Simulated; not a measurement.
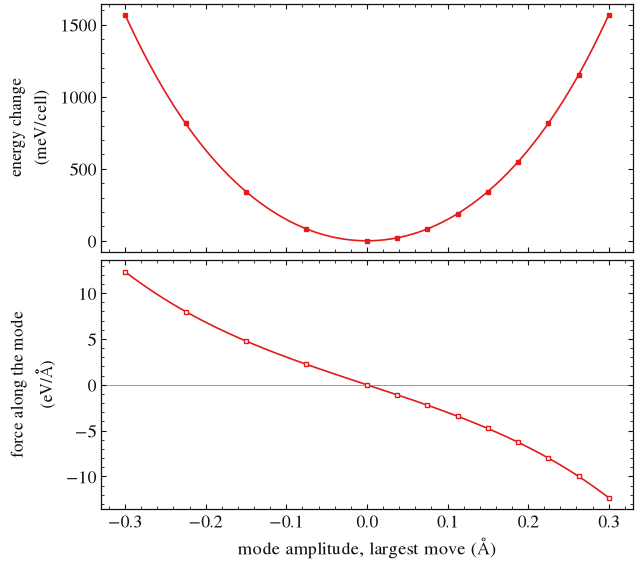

The figure shows the energy change and force along the mode against mode amplitude for MgO, space group Fm-3m (No. 225).

Structure:
```xyz
4
Lattice="0.0000 -2.1269 -2.1269 0.0000 2.1269 -2.1269 4.2538 0.0000 0.0000" Properties=species:S:1:pos:R:3 pbc="T T T"
Mg    2.1269    0.0000   -2.1269
Mg    0.0000    0.0000    0.0000
O     0.0000    0.0000   -2.1269
O     2.1269    0.0000    0.0000
```

Displacement pattern for amplitude 1 (x, y, z for each atom, in the order of the cell):
```csv
atom,x,y,z
Mg1,1.00,0.00,0.00
Mg2,-1.00,0.00,0.00
O3,-0.14,0.00,0.00
O4,0.14,0.00,0.00
```

Calculation: a normal mode of the cell frozen into a crystal at growing amplitude, by plane-wave density functional theory with PAW datasets, free energies less that of the undisturbed cell; scalar-relativistic. Level: PBE, no spin polarisation.

```tsv
setting	value
wave cutoff	420 eV
k mesh	8×8×6
occupations	Gaussian
smearing width	0.05 eV
k shift	(0, 0, 0) (mesh steps)
start	relaxed
```

The points at mode amplitude −0.225, −0.075, 0.15 and 0.3 follow from computed ones by symmetry.

Does the undistorted structure sit at the bottom of the curve?

Answer. Yes: the energy rises on both sides of the starting structure, which is therefore a minimum along this path.

How does the force along the mode vary with mode amplitude?

Answer. It falls from 12.3 eV/Å at mode amplitude −0.3000 Å to −12.3 eV/Å at 0.3000 Å, and changes sign near 0.000 Å.

The computed values:

| mode amplitude, largest move (Å) | energy change (meV/cell) | force along the mode (eV/Å) |
| --- | --- | --- |
| −0.3000 | 1568.0 | 12.3 |
| −0.2250 | 814.7 | 8.0 |
| −0.1500 | 341.7 | 4.8 |
| −0.0750 | 82.4 | 2.2 |
| 0.0000 | 0.0 | 0.0 |
| 0.0375 | 20.4 | −1.1 |
| 0.0750 | 82.4 | −2.2 |
| 0.1125 | 188.3 | −3.4 |
| 0.1500 | 341.7 | −4.8 |
| 0.1875 | 548.0 | −6.3 |
| 0.2250 | 814.7 | −8.0 |
| 0.2625 | 1150.8 | −10.0 |
| 0.3000 | 1568.0 | −12.3 |

Time and hardware: 9 of the runs behind this (PBE single point; inputs of 4 atoms) took 0.8 to 1.4 s of wall time each (median 1.1 s), on 2 threads of virtual AMD Turin (Zen 5). Launch command: `dft run input.yaml --threads 2 --pin off --max-ram 5120MiB --backend cpu --events-out ev --progress --plain --runs-dir out`. The hosts were shared with other jobs. The program was a development build.
